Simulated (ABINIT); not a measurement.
# Run report: ZrPbO$_{3}$, single-point calculation

The run: single-point calculation of ZrPbO$_{3}$ (Pm-3m, 5 atoms in the cell). Method and program: Kohn-Sham DFT of a periodic cell, r2SCAN, JTH PAW PBE v2.0, no spin polarisation (ABINIT 10.8.3).

The structure derives from a Materials Project entry.

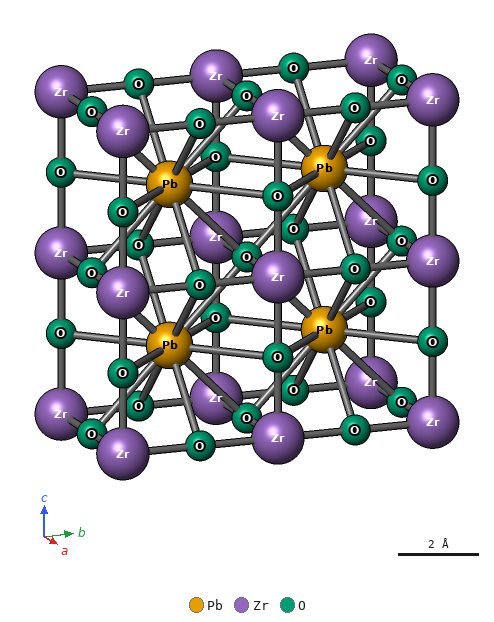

Fig. 1: The structure as given in the input (ball-and-stick view of the cell of the calculation, repeated 1 × 2 × 2, seen slightly off an axis).

**Key numbers**

| quantity | value |
| --- | --- |
| outcome | converged |
| space group (tolerance 0.01 Å) | Pm-3m (221) |
| electrons treated | 44 |
| free energy | −2470.5095 eV |
| Fermi energy | 5.476 eV |
| gap on the k-point mesh | 3.93 eV |
| pressure | −6.19 GPa |
| largest force (length of the vector) | under 0.001 eV/Å |
| hardware | 1 thread of Arm Neoverse V1, 24 GiB of memory available, shared host |
| wall time | 2.5 min |
| peak memory | 0.32 GiB |

**Notes**

Spin–orbit coupling is left out, which matters for Pb. The cell is under a tension of 6.2 GPa at this level, so it is not at its volume of zero pressure.

**The input**
```
pp_dirpath "./"
pseudos "Pb.GGA_PBE-JTH.xml, Zr.GGA_PBE-JTH.xml, O.GGA_PBE-JTH.xml"

acell 3*1.0 Angstrom
rprim
     4.2089330000     0.0000000000     0.0000000000
     0.0000000000     4.2089330000     0.0000000000
     0.0000000000     0.0000000000     4.2089330000
ntypat 3
znucl 82 40 8
natom 5
typat 1 2 3 3 3
xred
     0.5000000000     0.5000000000     0.5000000000
     0.0000000000     0.0000000000     0.0000000000
     0.0000000000     0.5000000000     0.0000000000
     0.0000000000     0.0000000000     0.5000000000
     0.5000000000     0.0000000000     0.0000000000

ecut 28.0
pawecutdg 92.4

kptopt 1
ngkpt 3 3 3
nshiftk 1
shiftk 0.0 0.0 0.0

ixc -497498
usekden 1
pawxcdev 0

nband 27
occopt 6
tsmear 0.1 eV

nstep 100
tolvrs 1.0e-7

iomode 3
prtwf 0
prtden 0
prteig 0
prtebands 0
enunit 2
```

Run as:
```bash
abinit run.abi > log 2>&1
```

**What the program printed**
```
.Version 10.8.3 of ABINIT
 Symmetries : space group Pm -3 m (#221); Bravais cP (primitive cubic)
================================================================================
 Values of the parameters that define the memory need of the present run
     intxc =       0    ionmov =       0      iscf =      17    lmnmax =      18
     lnmax =       6     mgfft =      40  mpssoang =       3    mqgrid =    3442
     natom =       5  nloc_mem =       2    nspden =       1   nspinor =       1
    nsppol =       1      nsym =      48    n1xccc =       1    ntypat =       3
    occopt =       6   xclevel =       2
       mpw =        3564          nfft =       64000          nkpt =           4
 PAW method is used; the additional fine FFT grid is defined by:
   mgfftf=        72    nfftf =    373248
================================================================================
================================================================================

--------------------------------------------------------------------------------
------------- Echo of variables that govern the present computation ------------
--------------------------------------------------------------------------------
 -outvars: echo values of preprocessed input variables --------
            acell      1.8897261259E+00  1.8897261259E+00  1.8897261259E+00 Bohr
              amu      2.07200000E+02  9.12240000E+01  1.59994000E+01
             ecut      2.80000000E+01 Hartree
           enunit           2
              ixc     -497498
         kptrlatt        3    0    0      0    3    0      0    0    3
          kptrlen      2.38611920E+01
            natom           5
            nband          27
            ngfft          40      40      40
          ngfftdg          72      72      72
             nkpt           4
            nstep         100
             nsym          48
           ntypat           3
           occopt           6
        pawecutdg      9.24000000E+01 Hartree
         pawxcdev           0
           prtden           0
        prtebands           0
           prteig           0
          prtkden           1
            prtwf           0
            rprim      4.2089330000E+00  0.0000000000E+00  0.0000000000E+00
                       0.0000000000E+00  4.2089330000E+00  0.0000000000E+00
                       0.0000000000E+00  0.0000000000E+00  4.2089330000E+00
          spgroup         221
           tolvrs      1.00000000E-07
           tsmear      3.67493222E-03 Hartree
            typat      1  2  3  3  3
          usekden           1
           useylm           1
           xangst      2.1044665000E+00  2.1044665000E+00  2.1044665000E+00
                       0.0000000000E+00  0.0000000000E+00  0.0000000000E+00
                       0.0000000000E+00  2.1044665000E+00  0.0000000000E+00
                       0.0000000000E+00  0.0000000000E+00  2.1044665000E+00
                       2.1044665000E+00  0.0000000000E+00  0.0000000000E+00
            xcart      3.9768653261E+00  3.9768653261E+00  3.9768653261E+00
                       0.0000000000E+00  0.0000000000E+00  0.0000000000E+00
                       0.0000000000E+00  3.9768653261E+00  0.0000000000E+00
                       0.0000000000E+00  0.0000000000E+00  3.9768653261E+00
                       3.9768653261E+00  0.0000000000E+00  0.0000000000E+00
             xred      5.0000000000E-01  5.0000000000E-01  5.0000000000E-01
                       0.0000000000E+00  0.0000000000E+00  0.0000000000E+00
                       0.0000000000E+00  5.0000000000E-01  0.0000000000E+00
                       0.0000000000E+00  0.0000000000E+00  5.0000000000E-01
                       5.0000000000E-01  0.0000000000E+00  0.0000000000E+00
            znucl       82.00000   40.00000    8.00000

================================================================================

 chkinp: Checking input parameters for consistency.

================================================================================
== DATASET  1 ==================================================================

--- !DatasetInfo
iteration_state: {dtset: 1, }
dimensions: {natom: 5, nkpt: 4, mband: 27, nsppol: 1, nspinor: 1, nspden: 1, mpw: 3564, }
cutoff_energies: {ecut:  28.0, pawecutdg:  92.4, }
electrons: {nelect:   4.40000000E+01, charge:   0.00000000E+00, occopt:   6.00000000E+00, tsmear:   3.67493222E-03, }
meta: {optdriver: 0, ionmov: 0, optcell: 0, iscf: 17, paral_kgb: 0, }
...

 Real(R)+Recip(G) space primitive vectors, cartesian coordinates (Bohr,Bohr^-1):
 R(1)=  7.9537307  0.0000000  0.0000000  G(1)=  0.1257272  0.0000000  0.0000000
 R(2)=  0.0000000  7.9537307  0.0000000  G(2)=  0.0000000  0.1257272  0.0000000
 R(3)=  0.0000000  0.0000000  7.9537307  G(3)=  0.0000000  0.0000000  0.1257272
 Unit cell volume ucvol=  5.0316757E+02 bohr^3
 Angles (23,13,12)=  9.00000000E+01  9.00000000E+01  9.00000000E+01 degrees

 Coarse grid specifications (used for wave-functions):

 getcut: wavevector=  0.0000  0.0000  0.0000  ngfft=  40  40  40
         ecut(hartree)=     28.000   => boxcut(ratio)=   2.11128

 Fine grid specifications (used for densities):

 getcut: wavevector=  0.0000  0.0000  0.0000  ngfft=  72  72  72
         ecut(hartree)=     92.400   => boxcut(ratio)=   2.09199

--- Pseudopotential description ------------------------------------------------
- pspini: atom type   1  psp file is ./Pb.GGA_PBE-JTH.xml
 Pseudopotential format is: paw10
 basis_size (lnmax)=  6 (lmn_size= 18), orbitals=   0   0   1   1   2   2
 Spheres core radius: rc_sph= 2.40264019
 Shapefunction is BESSEL type: shapef(r,l)=aa(1,l)*jl(q(1,l)*r)+aa(2,l)*jl(q(2,l)*r)
 Radius for shape functions =  2.00872932
 Compensation charge density is not taken into account in XC energy/potential

- pspini: atom type   2  psp file is ./Zr.GGA_PBE-JTH.xml
 Pseudopotential format is: paw10
 basis_size (lnmax)=  6 (lmn_size= 18), orbitals=   0   0   1   1   2   2
 Spheres core radius: rc_sph= 2.22030268
 Shapefunction is BESSEL type: shapef(r,l)=aa(1,l)*jl(q(1,l)*r)+aa(2,l)*jl(q(2,l)*r)
 Radius for shape functions =  2.22030268
 Compensation charge density is not taken into account in XC energy/potential

- pspini: atom type   3  psp file is ./O.GGA_PBE-JTH.xml
 Pseudopotential format is: paw10
 basis_size (lnmax)=  4 (lmn_size=  8), orbitals=   0   0   1   1
 Spheres core radius: rc_sph= 1.41465230
 Shapefunction is SIN type: shapef(r)=[sin(pi*r/rshp)/(pi*r/rshp)]**2
 Radius for shape functions =  1.20231231
 Compensation charge density is not taken into account in XC energy/potential

   2.32848422E+03                                ecore*ucvol(ha*bohr**3)
--------------------------------------------------------------------------------

================================================================================

--- !BeginCycle
iteration_state: {dtset: 1, }
solver: {iscf: 17, nstep: 100, nline: 4, wfoptalg: 10, }
tolerances: {tolvrs: 1.00E-07, }
...

     iter   Etot(hartree)      deltaE(h)  residm     nres2
 ETOT  1  -84.699817446352    -8.470E+01 1.797E+01 1.327E+02
 ETOT  2  -91.710009926607    -7.010E+00 1.766E+00 9.762E+02
 ETOT  3  -91.074831950809     6.352E-01 1.199E-01 3.917E+02
 ETOT  4  -91.013289006486     6.154E-02 5.568E-02 2.806E+02
 ETOT  5  -90.891870237419     1.214E-01 4.755E-02 1.280E+02
 ETOT  6  -90.786975210881     1.049E-01 1.357E-02 6.705E+00
 ETOT  7  -90.793677999413    -6.703E-03 3.664E-03 4.469E+00
 ETOT  8  -90.790467127236     3.211E-03 1.669E-02 1.282E+00
 ETOT  9  -90.789460338934     1.007E-03 2.989E-03 1.615E-01
 ETOT 10  -90.789408625788     5.171E-05 8.958E-04 1.568E-02
 ETOT 11  -90.789555822433    -1.472E-04 1.744E-04 2.099E-02
 ETOT 12  -90.789554455252     1.367E-06 1.902E-04 1.049E-02
 ETOT 13  -90.789551895727     2.560E-06 4.592E-05 3.335E-03
 ETOT 14  -90.789551294069     6.017E-07 3.814E-05 3.418E-04
 ETOT 15  -90.789551194229     9.984E-08 3.639E-05 1.892E-04
 ETOT 16  -90.789551180035     1.419E-08 1.131E-05 1.063E-04
 ETOT 17  -90.789551146915     3.312E-08 2.771E-05 4.138E-05
 ETOT 18  -90.789551146600     3.150E-10 8.758E-06 3.470E-05
 ETOT 19  -90.789551135457     1.114E-08 2.152E-05 2.394E-05
 ETOT 20  -90.789551151185    -1.573E-08 6.626E-06 5.850E-05
 ETOT 21  -90.789551155010    -3.825E-09 1.658E-05 7.781E-05
 ETOT 22  -90.789551117758     3.725E-08 4.985E-06 3.520E-07
 ETOT 23  -90.789551119997    -2.239E-09 1.309E-05 4.906E-07
 ETOT 24  -90.789551120009    -1.259E-11 6.172E-06 6.509E-08

 At SCF step   24       nres2   =  6.51E-08 < tolvrs=  1.00E-07 =>converged.

Result for kinetic energy density :

--------------------------------------------------------------------------------
 Total kinetic energy density [Ha/Bohr^3]
)     Maximum=    2.7711E+00  at reduced coord.    0.0000    0.0000    0.5000
)     Minimum=    8.9518E-04  at reduced coord.    0.5000    0.5000    0.5000
   Integrated=    3.9886E+01
--------------------------------------------------------------------------------

 Cartesian components of stress tensor (hartree/bohr^3)
  sigma(1 1)=  2.10466503E-04  sigma(3 2)=  0.00000000E+00
  sigma(2 2)=  2.10466503E-04  sigma(3 1)=  0.00000000E+00
  sigma(3 3)=  2.10466503E-04  sigma(2 1)=  0.00000000E+00

--- !ResultsGS
iteration_state: {dtset: 1, }
comment   : Summary of ground state results
lattice_vectors:
- [  7.9537307,   0.0000000,   0.0000000, ]
- [  0.0000000,   7.9537307,   0.0000000, ]
- [  0.0000000,   0.0000000,   7.9537307, ]
lattice_lengths: [   7.95373,    7.95373,    7.95373, ]
lattice_angles: [ 90.000,  90.000,  90.000, ] # degrees, (23, 13, 12)
lattice_volume:   5.0316757E+02
convergence: {deltae: -1.259E-11, res2:  6.509E-08, residm:  6.172E-06, diffor: null, }
etotal    :  -9.07895511E+01
entropy   :   0.00000000E+00
fermie    :   2.01235930E-01
cartesian_stress_tensor: # hartree/bohr^3
- [  2.10466503E-04,   0.00000000E+00,   0.00000000E+00, ]
- [  0.00000000E+00,   2.10466503E-04,   0.00000000E+00, ]
- [  0.00000000E+00,   0.00000000E+00,   2.10466503E-04, ]
pressure_GPa:  -6.1921E+00
xred      :
- [  5.0000E-01,   5.0000E-01,   5.0000E-01, Pb]
- [  0.0000E+00,   0.0000E+00,   0.0000E+00, Zr]
- [  0.0000E+00,   5.0000E-01,   0.0000E+00,  O]
- [  0.0000E+00,   0.0000E+00,   5.0000E-01,  O]
- [  5.0000E-01,   0.0000E+00,   0.0000E+00,  O]
cartesian_forces: # hartree/bohr
- [ -0.00000000E+00,  -0.00000000E+00,  -0.00000000E+00, ]
- [ -0.00000000E+00,  -0.00000000E+00,  -0.00000000E+00, ]
- [ -0.00000000E+00,  -0.00000000E+00,  -0.00000000E+00, ]
- [ -0.00000000E+00,  -0.00000000E+00,  -0.00000000E+00, ]
- [ -0.00000000E+00,  -0.00000000E+00,  -0.00000000E+00, ]
force_length_stats: {min:   0.00000000E+00, max:   0.00000000E+00, mean:   0.00000000E+00, }
...

 Integrated electronic density in atomic spheres:
 ------------------------------------------------
 Atom  Sphere_radius  Integrated_density
    1        2.40264         11.20528614
    2        2.22030          8.88743965
    3        1.41465          4.55208491
    4        1.41465          4.55208491
    5        1.41465          4.55208491

================================================================================

 ----iterations are completed or convergence reached----

 Mean square residual over all n,k,spin=   57.242E-09; max=  61.724E-07
 reduced coordinates (array xred) for    5 atoms
       0.500000000000      0.500000000000      0.500000000000
       0.000000000000      0.000000000000      0.000000000000
       0.000000000000      0.500000000000      0.000000000000
       0.000000000000      0.000000000000      0.500000000000
       0.500000000000      0.000000000000      0.000000000000
 rms dE/dt=  0.0000E+00; max dE/dt=  0.0000E+00; dE/dt below (all hartree)
    1       0.000000000000      0.000000000000      0.000000000000
    2       0.000000000000      0.000000000000      0.000000000000
    3       0.000000000000      0.000000000000      0.000000000000
    4       0.000000000000      0.000000000000      0.000000000000
    5       0.000000000000      0.000000000000      0.000000000000

 cartesian coordinates (angstrom) at end:
    1      2.10446650000000     2.10446650000000     2.10446650000000
    2      0.00000000000000     0.00000000000000     0.00000000000000
    3      0.00000000000000     2.10446650000000     0.00000000000000
    4      0.00000000000000     0.00000000000000     2.10446650000000
    5      2.10446650000000     0.00000000000000     0.00000000000000

 cartesian forces (hartree/bohr) at end:
    1     -0.00000000000000    -0.00000000000000    -0.00000000000000
    2     -0.00000000000000    -0.00000000000000    -0.00000000000000
    3     -0.00000000000000    -0.00000000000000    -0.00000000000000
    4     -0.00000000000000    -0.00000000000000    -0.00000000000000
    5     -0.00000000000000    -0.00000000000000    -0.00000000000000
 frms,max,avg= 0.0000000E+00 0.0000000E+00   0.000E+00  0.000E+00  0.000E+00 h/b

 cartesian forces (eV/Angstrom) at end:
    1     -0.00000000000000    -0.00000000000000    -0.00000000000000
    2     -0.00000000000000    -0.00000000000000    -0.00000000000000
    3     -0.00000000000000    -0.00000000000000    -0.00000000000000
    4     -0.00000000000000    -0.00000000000000    -0.00000000000000
    5     -0.00000000000000    -0.00000000000000    -0.00000000000000
 frms,max,avg= 0.0000000E+00 0.0000000E+00   0.000E+00  0.000E+00  0.000E+00 e/A
 length scales=  1.889726125908  1.889726125908  1.889726125908 bohr
              =  1.000000000000  1.000000000000  1.000000000000 angstroms
 Fermi (or HOMO) energy (hartree) =   0.20124   Average Vxc (hartree)=  -0.40244
 Eigenvalues (hartree) for nkpt=   4  k points:
 kpt#   1, nband= 27, wtk=  0.03704, kpt=  0.0000  0.0000  0.0000 (reduced coord)
  -1.58207   -0.75128   -0.75128   -0.75128   -0.43854   -0.42398   -0.42398   -0.39375
  -0.39375   -0.39375   -0.39022   -0.39022   -0.02365    0.11878    0.11878    0.11878
   0.17335    0.17335    0.17335    0.19080    0.19080    0.19080    0.35935    0.35935
   0.35935    0.45441    0.45441
      occupation numbers for kpt#   1
   2.00000    2.00000    2.00000    2.00000    2.00000    2.00000    2.00000    2.00000
   2.00000    2.00000    2.00000    2.00000    2.00000    2.00000    2.00000    2.00000
   2.00000    2.00000    2.00000    2.00044    2.00044    2.00044    0.00000    0.00000
   0.00000    0.00000    0.00000
 prteigrs : prtvol=0 or 1, do not print more k-points.

 Fermi (or HOMO) energy (eV) =   5.47591   Average Vxc (eV)= -10.95106
 Eigenvalues (   eV  ) for nkpt=   4  k points:
 kpt#   1, nband= 27, wtk=  0.03704, kpt=  0.0000  0.0000  0.0000 (reduced coord)
 -43.05018  -20.44336  -20.44336  -20.44336  -11.93326  -11.53720  -11.53720  -10.71448
 -10.71448  -10.71448  -10.61843  -10.61843   -0.64356    3.23207    3.23207    3.23207
   4.71710    4.71710    4.71710    5.19189    5.19189    5.19189    9.77840    9.77840
   9.77840   12.36522   12.36522
 prteigrs : prtvol=0 or 1, do not print more k-points.

--- !EnergyTerms
iteration_state     : {dtset: 1, }
comment             : Components of total free energy in Hartree
kinetic             :  3.98857550889684E+01
hartree             :  3.68683109463557E+01
xc                  : -1.78867343024955E+01
Ewald energy        : -1.25816305748616E+02
psp_core            :  4.62765165244919E+00
local_psp           : -1.31360919116101E+02
PAW spherical_terms :  1.02892379174839E+02
internal            : -9.07898623046006E+01
'-kT*entropy'       :  2.64421519593679E-04
total_energy        : -9.07895978830810E+01
total_energy_eV     : -2.47051081511382E+03
...

--- !EnergyTermsDC
iteration_state     : {dtset: 1, }
comment             : '"Double-counting" decomposition of free energy'
band_energy         : -1.16456514960739E+01
Ewald energy        : -1.25816305748616E+02
psp_core            :  4.62765165244919E+00
xc_dc               : -3.18319914293676E+01
PAW spherical_terms :  7.38764814800798E+01
internal            : -9.07898155415289E+01
'-kT*entropy'       :  2.64421519593679E-04
total_energy_dc     : -9.07895511200093E+01
total_energy_dc_eV  : -2.47050954262581E+03
...

--- !EnergyTermsWithPAWCore
iteration_state     : {dtset: 1, }
comment             : 'Components of total free energy, including PAW core contributions'
Total energy        : -2.47079598416733E+04
Total energy DC     : -2.47079597949102E+04
Total energy (eV)   : -6.72337838601958E+05
Total energy DC (eV): -6.72337837329470E+05
...

 Cartesian components of stress tensor (hartree/bohr^3)
  sigma(1 1)=  2.10466503E-04  sigma(3 2)=  0.00000000E+00
  sigma(2 2)=  2.10466503E-04  sigma(3 1)=  0.00000000E+00
  sigma(3 3)=  2.10466503E-04  sigma(2 1)=  0.00000000E+00

-Cartesian components of stress tensor (GPa)         [Pressure= -6.1921E+00 GPa]
- sigma(1 1)=  6.19213830E+00  sigma(3 2)=  0.00000000E+00
- sigma(2 2)=  6.19213830E+00  sigma(3 1)=  0.00000000E+00
- sigma(3 3)=  6.19213830E+00  sigma(2 1)=  0.00000000E+00

== END DATASET(S) ==============================================================
================================================================================

 -outvars: echo values of variables after computation  --------
            acell      1.8897261259E+00  1.8897261259E+00  1.8897261259E+00 Bohr
           etotal     -9.0789551120E+01
            fcart     -0.0000000000E+00 -0.0000000000E+00 -0.0000000000E+00
                      -0.0000000000E+00 -0.0000000000E+00 -0.0000000000E+00
                      -0.0000000000E+00 -0.0000000000E+00 -0.0000000000E+00
                      -0.0000000000E+00 -0.0000000000E+00 -0.0000000000E+00
                      -0.0000000000E+00 -0.0000000000E+00 -0.0000000000E+00
            rprim      4.2089330000E+00  0.0000000000E+00  0.0000000000E+00
                       0.0000000000E+00  4.2089330000E+00  0.0000000000E+00
                       0.0000000000E+00  0.0000000000E+00  4.2089330000E+00
           strten      2.1046650308E-04  2.1046650308E-04  2.1046650308E-04
                       0.0000000000E+00  0.0000000000E+00  0.0000000000E+00
           xangst      2.1044665000E+00  2.1044665000E+00  2.1044665000E+00
                       0.0000000000E+00  0.0000000000E+00  0.0000000000E+00
                       0.0000000000E+00  2.1044665000E+00  0.0000000000E+00
                       0.0000000000E+00  0.0000000000E+00  2.1044665000E+00
                       2.1044665000E+00  0.0000000000E+00  0.0000000000E+00
             xred      5.0000000000E-01  5.0000000000E-01  5.0000000000E-01
                       0.0000000000E+00  0.0000000000E+00  0.0000000000E+00
                       0.0000000000E+00  5.0000000000E-01  0.0000000000E+00
                       0.0000000000E+00  0.0000000000E+00  5.0000000000E-01
                       5.0000000000E-01  0.0000000000E+00  0.0000000000E+00
 Calculation completed.
```
